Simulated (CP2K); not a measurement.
# Sb (Pm-3m) in CP2K: notebook

One crystal, Sb, is run at these levels: LDA; tasks: single point, equation of state.

All numbers are computed with CP2K 2026.2; they aren't measurements. Logs are shortened: lines on timing, memory, paths and dates and some standing lists are left out, and cuts for length are marked.

## 1. Starting point

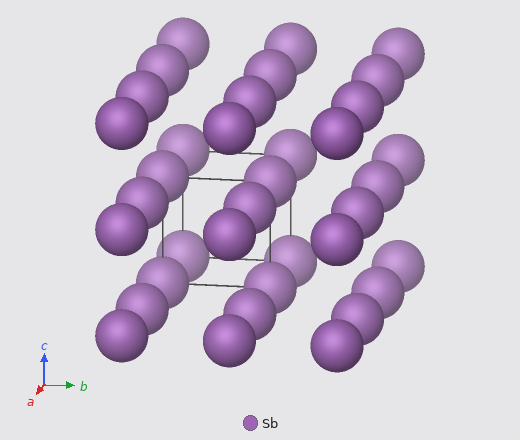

The structure, seen slightly off an axis (antimony purple).

This isn't the form of Sb at room conditions, which is rhombohedral.

## 2. Single point, LDA, 31.55 Å³/atom

sb_eos.inp reads:

```
&GLOBAL
  PROJECT sb_eos
  RUN_TYPE ENERGY_FORCE
  PRINT_LEVEL LOW
&END GLOBAL
&FORCE_EVAL
  METHOD QS
  STRESS_TENSOR ANALYTICAL
  &DFT
    BASIS_SET_FILE_NAME BASIS_MOLOPT_UZH
    POTENTIAL_FILE_NAME GTH_POTENTIALS
    &MGRID
      CUTOFF 450
      REL_CUTOFF 60
      NGRIDS 5
    &END MGRID
    &QS
      METHOD GPW
      EPS_DEFAULT 1.0E-9
    &END QS
    &KPOINTS
      SCHEME MONKHORST-PACK 8 8 8
      GAMMA_CENTERED T
      SYMMETRY T
      SYMMETRY_BACKEND SPGLIB
    &END KPOINTS
    &SCF
      SCF_GUESS ATOMIC
      EPS_SCF 1.0E-6
      MAX_SCF 100
      ADDED_MOS 8
      CHOLESKY OFF
      EPS_EIGVAL 1.0E-7
      &DIAGONALIZATION ON
        ALGORITHM STANDARD
      &END DIAGONALIZATION
      &MIXING ON
        METHOD BROYDEN_MIXING
        ALPHA 0.4
        BETA 1.5
        NBUFFER 8
      &END MIXING
      &SMEAR ON
        METHOD FERMI_DIRAC
        ELECTRONIC_TEMPERATURE 580.23
      &END SMEAR
    &END SCF
    &XC
      &XC_FUNCTIONAL
        &LDA_X
        &END LDA_X
        &LDA_C_PW
        &END LDA_C_PW
      &END XC_FUNCTIONAL
    &END XC
    &PRINT
      &KPOINTS ON
      &END KPOINTS
      &MULLIKEN ON
      &END MULLIKEN
      &MO ON
        ENERGIES T
        OCCUPATION_NUMBERS T
        &EACH
          QS_SCF 0
        &END EACH
        ADD_LAST NUMERIC
      &END MO
    &END PRINT
  &END DFT
  &SUBSYS
    &CELL
      ABC 3.1600000000 3.1600000000 3.1600000000
      ALPHA_BETA_GAMMA 90.0000000000 90.0000000000 90.0000000000
      PERIODIC XYZ
    &END CELL
    &COORD
      SCALED
      Sb  0.0000000000 0.0000000000 0.0000000000
    &END COORD
    &KIND Sb
      BASIS_SET TZVP-MOLOPT-PBE-GTH-q5
      POTENTIAL GTH-PADE-q5
    &END KIND
    &PRINT
      &ATOMIC_COORDINATES ON
      &END ATOMIC_COORDINATES
      &CELL ON
      &END CELL
    &END PRINT
  &END SUBSYS
  &PRINT
    &FORCES ON
    &END FORCES
    &STRESS_TENSOR ON
    &END STRESS_TENSOR
  &END PRINT
&END FORCE_EVAL
```

Potentials or basis: GTH_POTENTIALS Sb GTH-PADE-q5; TZVP-MOLOPT-PBE-GTH basis.

Started as:

```console
$ OMP_NUM_THREADS=1 cp2k.psmp -i sb_eos.inp -o sb_eos.out
```

sb_eos.out:

```text

 CP2K| version string:                                       CP2K version 2026.2
 CP2K| Input file name                                                sb_eos.inp

 GLOBAL| Force Environment number                                              1
 GLOBAL| Basis set file name                                    BASIS_MOLOPT_UZH
 GLOBAL| Potential file name                                      GTH_POTENTIALS
 GLOBAL| MM Potential file name                                     MM_POTENTIAL
 GLOBAL| Coordinate file name                                      __STD_INPUT__
 GLOBAL| Method name                                                        CP2K
 GLOBAL| Project name                                                     sb_eos
 GLOBAL| Run type                                                   ENERGY_FORCE
 GLOBAL| FFT library                                                       FFTW3
[... 6 lines left out ...]
 GLOBAL| Total number of message passing processes                             1
 GLOBAL| Number of threads for this process                                    1
 GLOBAL| CPU model name                          Intel(R) Xeon(R) Platinum 8488C

 CELL| Volume [angstrom^3]:                                            31.554496
 CELL| Vector a [angstrom]:       3.160     0.000     0.000   |a| =     3.160000
 CELL| Vector b [angstrom]:       0.000     3.160     0.000   |b| =     3.160000
 CELL| Vector c [angstrom]:       0.000     0.000     3.160   |c| =     3.160000
 CELL| Angle (b,c), alpha [degree]:                                    90.000000
 CELL| Angle (a,c), beta  [degree]:                                    90.000000
 CELL| Angle (a,b), gamma [degree]:                                    90.000000
 CELL| Numerically orthorhombic:                                             YES
 CELL| Periodicity                                                           XYZ

 CELL_REF| Volume [angstrom^3]:                                        31.554496
 CELL_REF| Vector a [angstrom     3.160     0.000     0.000   |a| =     3.160000
 CELL_REF| Vector b [angstrom     0.000     3.160     0.000   |b| =     3.160000
 CELL_REF| Vector c [angstrom     0.000     0.000     3.160   |c| =     3.160000
 CELL_REF| Angle (b,c), alpha [degree]:                                90.000000
 CELL_REF| Angle (a,c), beta  [degree]:                                90.000000
 CELL_REF| Angle (a,b), gamma [degree]:                                90.000000
 CELL_REF| Numerically orthorhombic:                                         YES
 CELL_REF| Periodicity                                                       XYZ

[... 8 lines left out ...]
 TOTAL NUMBERS AND MAXIMUM NUMBERS

  Total number of            - Atomic kinds:                                   1
                             - Atoms:                                          1
                             - Shell sets:                                     1
                             - Shells:                                         7
                             - Primitive Cartesian functions:                  4
                             - Cartesian basis functions:                     18
                             - Spherical basis functions:                     17

  Maximum angular momentum of- Orbital basis functions:                        2
                             - Local part of the GTH pseudopotential:          0
                             - Non-local part of the GTH pseudopotential:      4

 MODULE QUICKSTEP: ATOMIC COORDINATES IN ANGSTROM

   Atom Kind Element         X             Y             Z       Z(eff)     Mass
      1    1 Sb   51      0.000000      0.000000      0.000000   5.0000 121.7600

 SCF PARAMETERS         Density guess:                                    ATOMIC
                        --------------------------------------------------------
                        max_scf:                                             100
[... 7 lines left out ...]
                        --------------------------------------------------------
                        level_shift [a.u.]:                             0.000000
                        added MOs                                         8    0
                        --------------------------------------------------------
                        Mixing method:                            BROYDEN_MIXING
                                                charge density mixing in g-space
                        --------------------------------------------------------
                        Smear method:                                FERMI_DIRAC
                        Electronic temperature [K]:                        580.2
                        Electronic temperature [a.u.]:                  1.84E-03
                        Accuracy threshold:                             1.00E-10
[... 11 lines left out ...]
[... 31 lines left out ...]
     3 Broy./Diag. 0.40E+00    0.3     0.03796294        -5.6307041834  6.36E-02
     4 Broy./Diag. 0.40E+00    0.3     0.00396799        -5.6088695658  2.18E-02
     5 Broy./Diag. 0.40E+00    0.3     0.00183939        -5.6030562347  5.81E-03
     6 Broy./Diag. 0.40E+00    0.3     0.00026775        -5.6028898483  1.66E-04
     7 Broy./Diag. 0.40E+00    0.3     0.00003623        -5.6028975338 -7.69E-06
     8 Broy./Diag. 0.40E+00    0.3     0.00005920        -5.6029362062 -3.87E-05
     9 Broy./Diag. 0.40E+00    0.3     0.00000120        -5.6029370988 -8.93E-07
    10 Broy./Diag. 0.40E+00    0.3     0.00000163        -5.6029337289  3.37E-06
    11 Broy./Diag. 0.40E+00    0.3     0.00000067        -5.6029338376 -1.09E-07

  *** SCF run converged in    11 steps ***

  Electronic density on regular grids:         -4.9999999990        0.0000000010
  Core density on regular grids:                4.9999999836       -0.0000000164
  Total charge density on r-space grids:       -0.0000000154
  Total charge density g-space grids:          -0.0000000154

  Overlap energy of the core charge distribution:               0.00000000001037
  Self energy of the core charge distribution:                -11.95316914296094
  Core Hamiltonian energy:                                      2.35341875600917
  Hartree energy:                                               5.37120248460611
  Exchange-correlation energy:                                 -1.37411996198535
  Electronic entropic energy:                                  -0.00026597325595
  Fermi energy:                                                 0.15650659141339

  Total energy:                                                -5.60293383757009
  Total energy (extrapolated to T->0):                         -5.60280085094212

 MO| EIGENVALUES AND OCCUPATION NUMBERS FOR K POINT 1
 MO|
 MO|  Index      Eigenvalue [a.u.]        Eigenvalue [eV]             Occupation
 MO|      1              -0.093973              -2.557145               2.000000
 MO|      2               0.110439               3.005188               2.000000
 MO|      3               0.110439               3.005188               2.000000
 MO|      4               0.132630               3.609036               1.999995
 MO|      5               0.396737              10.795753               0.000000
 MO|      6               0.423423              11.521927               0.000000
 MO|      7               0.423423              11.521927               0.000000
 MO|      8               1.041939              28.352589               0.000000
 MO|      9               1.041939              28.352589               0.000000
 MO|     10               1.066459              29.019833               0.000000
 MO|     11               1.360709              37.026782               0.000000
 MO| Sum:                                                               7.999995
 MO| E(Fermi):            0.156507 a.u.          4.258761 eV
[... 211 lines left out ...]
 MO|      1              -0.138569              -3.770664               2.000000
 MO|      2               0.023467               0.638575               2.000000
 MO|      3               0.077932               2.120628               2.000000
 MO|      4               0.314827               8.566884               0.000000
 MO|      5               0.392746              10.687153               0.000000
 MO|      6               0.629544              17.130765               0.000000
 MO|      7               0.713523              19.415939               0.000000
 MO|      8               0.752722              20.482600               0.000000
 MO|      9               0.777583              21.159101               0.000000
 MO|     10               0.802014              21.823911               0.000000
 MO|     11               1.131112              30.779121               0.000000
 MO| Sum:                                                               6.000000
 MO| E(Fermi):            0.156507 a.u.          4.258761 eV
 MO| Band gap:            0.236896 a.u.          6.446256 eV

 [... the levels of further k-points ...]

 !-----------------------------------------------------------------------------!
                     Mulliken Population Analysis

 #  Atom  Element  Kind  Atomic population                           Net charge
       1     Sb       1          5.000000                              0.000000
 # Total charge                              5.000000                  0.000000

 !-----------------------------------------------------------------------------!

 ENERGY| Total FORCE_EVAL ( QS ) energy [hartree]             -5.602933545542736

 FORCES| Atomic forces [hartree/bohr]
 FORCES|   Atom     x               y               z               |f|
 FORCES|      1  6.84781213E-10  6.84783251E-10  6.84779006E-10   1.18607576E-09
 FORCES| Sum     6.84781213E-10  6.84783251E-10  6.84779006E-10
 FORCES| Total atomic force                                       1.18607576E-09

 STRESS| Analytical stress tensor [bar]
 STRESS|                        x                   y                   z
 STRESS|      x       -5.27708311693E+04   3.56876391251E-05   3.58155723649E-05
 STRESS|      y        3.56876391251E-05  -5.27708311693E+04   3.57131614279E-05
 STRESS|      z        3.58155723649E-05   3.57131614279E-05  -5.27708311692E+04
 STRESS| 1/3 Trace                                            -5.27708311693E+04
 STRESS| Determinant                                          -1.46954132646E+14

 STRESS| Eigenvectors and eigenvalues of the analytical stress tensor [bar]
 STRESS|                        1                   2                   3
 STRESS| Eigenvalues  -5.27708312050E+04  -5.27708312050E+04  -5.27708310978E+04
 STRESS|      x          -0.407186338384      0.707214373789      0.577968091974
 STRESS|      y          -0.409905041666     -0.706995605216      0.576311609307
 STRESS|      z           0.816196754864     -0.002245820860      0.577769689096
```

Run time: 4.9 s. Hardware: 1 thread of Intel Xeon Platinum 8488C (Sapphire Rapids), shared host; peak memory 0.26 GiB.

What came out:

```
Free energy            : -152.4636 eV
Pressure               : -5.3 GPa
Band gap on the k mesh : none (metal or under the smearing width)
```

Caveat: the basis of atomic orbitals isn't converged, which shifts pressures, moduli and gaps.

## 3. Single point, LDA, 30.92 Å³/atom (volume scaled by 0.98)

Changes to sb_eos.inp since step 2:

```diff
@@ -11,2 +11,3 @@
     POTENTIAL_FILE_NAME GTH_POTENTIALS
+    WFN_RESTART_FILE_NAME previous-RESTART.kp
     &MGRID
@@ -27,3 +28,3 @@
     &SCF
-      SCF_GUESS ATOMIC
+      SCF_GUESS RESTART
       EPS_SCF 1.0E-6
@@ -72,3 +73,3 @@
     &CELL
-      ABC 3.1600000000 3.1600000000 3.1600000000
+      ABC 3.1387913073 3.1387913073 3.1387913073
       ALPHA_BETA_GAMMA 90.0000000000 90.0000000000 90.0000000000
```

Potentials or basis: GTH_POTENTIALS Sb GTH-PADE-q5; TZVP-MOLOPT-PBE-GTH basis.

Started as:

```console
$ OMP_NUM_THREADS=1 cp2k.psmp -i sb_eos.inp -o sb_eos.out
```

Wall time 4 s (1 thread of Intel Xeon Platinum 8488C (Sapphire Rapids), shared host); peak memory 0.25 GiB.

The run converged. Its results:

| Item | Value |
| --- | --- |
| Free energy | -152.4827 eV |
| Pressure | -4.4 GPa |
| Band gap on the k mesh | none (metal or under the smearing width) |

Caveat: the basis of atomic orbitals isn't converged, which shifts pressures, moduli and gaps.

## 4. Single point, LDA, 32.19 Å³/atom (volume scaled by 1.02)

Changes to sb_eos.inp since step 3:

```diff
@@ -73,3 +73,3 @@
     &CELL
-      ABC 3.1387913073 3.1387913073 3.1387913073
+      ABC 3.1809277622 3.1809277622 3.1809277622
       ALPHA_BETA_GAMMA 90.0000000000 90.0000000000 90.0000000000
```

Started as:

```console
$ OMP_NUM_THREADS=1 cp2k.psmp -i sb_eos.inp -o sb_eos.out
```

Run time: 3.5 s. Hardware: 1 thread of Intel Xeon Platinum 8488C (Sapphire Rapids), shared host; peak memory 0.25 GiB.

The run converged. Its results:

| Item | Value |
| --- | --- |
| Free energy | -152.4413 eV |
| Pressure | -6.0 GPa |
| Band gap on the k mesh | none (metal or under the smearing width) |

Caveat: the basis of atomic orbitals isn't converged, which shifts pressures, moduli and gaps.

## 5. Single point, LDA, 30.29 Å³/atom (volume scaled by 0.96)

Changes to sb_eos.inp since step 4:

```diff
@@ -73,3 +73,3 @@
     &CELL
-      ABC 3.1809277622 3.1809277622 3.1809277622
+      ABC 3.1172920620 3.1172920620 3.1172920620
       ALPHA_BETA_GAMMA 90.0000000000 90.0000000000 90.0000000000
```

Started as:

```console
$ OMP_NUM_THREADS=1 cp2k.psmp -i sb_eos.inp -o sb_eos.out
```

It took 3.6 s on 1 thread of Intel Xeon Platinum 8488C (Sapphire Rapids), shared host; peak memory 0.24 GiB.

The run converged. Its results:

* Free energy: -152.4983 eV
* Pressure: -3.5 GPa
* Band gap on the k mesh: none (metal or under the smearing width)

Caveat: the basis of atomic orbitals isn't converged, which shifts pressures, moduli and gaps.

## 6. Single point, LDA, 32.82 Å³/atom (volume scaled by 1.04)

Changes to sb_eos.inp since step 5:

```diff
@@ -73,3 +73,3 @@
     &CELL
-      ABC 3.1172920620 3.1172920620 3.1172920620
+      ABC 3.2015837161 3.2015837161 3.2015837161
       ALPHA_BETA_GAMMA 90.0000000000 90.0000000000 90.0000000000
```

Potentials or basis: GTH_POTENTIALS Sb GTH-PADE-q5; TZVP-MOLOPT-PBE-GTH basis.

Started as:

```console
$ OMP_NUM_THREADS=1 cp2k.psmp -i sb_eos.inp -o sb_eos.out
```

Run time: 4.1 s. Hardware: 1 thread of Intel Xeon Platinum 8488C (Sapphire Rapids), shared host; peak memory 0.25 GiB.

The run converged. Its results:

```
Free energy            : -152.4162 eV
Pressure               : -6.7 GPa
Band gap on the k mesh : none (metal or under the smearing width)
```

Caveat: the basis of atomic orbitals isn't converged, which shifts pressures, moduli and gaps.

## 7. Single point, LDA, 29.66 Å³/atom (volume scaled by 0.94)

Changes to sb_eos.inp since step 6:

```diff
@@ -73,3 +73,3 @@
     &CELL
-      ABC 3.2015837161 3.2015837161 3.2015837161
+      ABC 3.0954921035 3.0954921035 3.0954921035
       ALPHA_BETA_GAMMA 90.0000000000 90.0000000000 90.0000000000
```

Started as:

```console
$ OMP_NUM_THREADS=1 cp2k.psmp -i sb_eos.inp -o sb_eos.out
```

Run time: 4.9 s. Hardware: 1 thread of Intel Xeon Platinum 8488C (Sapphire Rapids), shared host; peak memory 0.24 GiB.

The run converged. Its results:

| Item | Value |
| --- | --- |
| Free energy | -152.5097 eV |
| Pressure | -2.4 GPa |
| Band gap on the k mesh | none (metal or under the smearing width) |

Caveat: the basis of atomic orbitals isn't converged, which shifts pressures, moduli and gaps.

## 8. Single point, LDA, 33.45 Å³/atom (volume scaled by 1.06)

Changes to sb_eos.inp since step 7:

```diff
@@ -73,3 +73,3 @@
     &CELL
-      ABC 3.0954921035 3.0954921035 3.0954921035
+      ABC 3.2219765189 3.2219765189 3.2219765189
       ALPHA_BETA_GAMMA 90.0000000000 90.0000000000 90.0000000000
```

Started as:

```console
$ OMP_NUM_THREADS=1 cp2k.psmp -i sb_eos.inp -o sb_eos.out
```

Run time: 3.9 s. Hardware: 1 thread of Intel Xeon Platinum 8488C (Sapphire Rapids), shared host; peak memory 0.25 GiB.

The run converged. Its results:

```yaml
Free_energy: -152.3887 eV
Pressure: -7.3 GPa
Band_gap_on_the_k_mesh: none (metal or under the smearing width)
```

Caveat: the basis of atomic orbitals isn't converged, which shifts pressures, moduli and gaps.

## 9. Equation of state, LDA

Potentials or basis: GTH_POTENTIALS Sb GTH-PADE-q5; TZVP-MOLOPT-PBE-GTH basis.

No new run: the results of the series are fitted here.

What came out:

* Equilibrium volume: 28.54 Å³/atom (rough: see the caveat)
* Bulk modulus: 67 GPa (rough)

Energy against volume, from the lowest point:
```
volume (Å³/atom)  energy (meV/atom)
          29.661               0.00
          30.292              11.47
          30.923              27.02
          31.554              46.16
          32.186              68.45
          32.817              93.53
          33.448             121.04
```

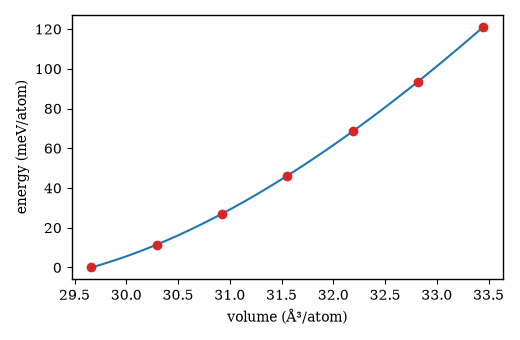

Energy against volume with the fitted curve.

Caveat: the minimum lies outside the volumes run; the basis of atomic orbitals isn't converged, which shifts pressures, moduli and gaps. Spin-orbit coupling is left out, which matters for the levels of Sb.
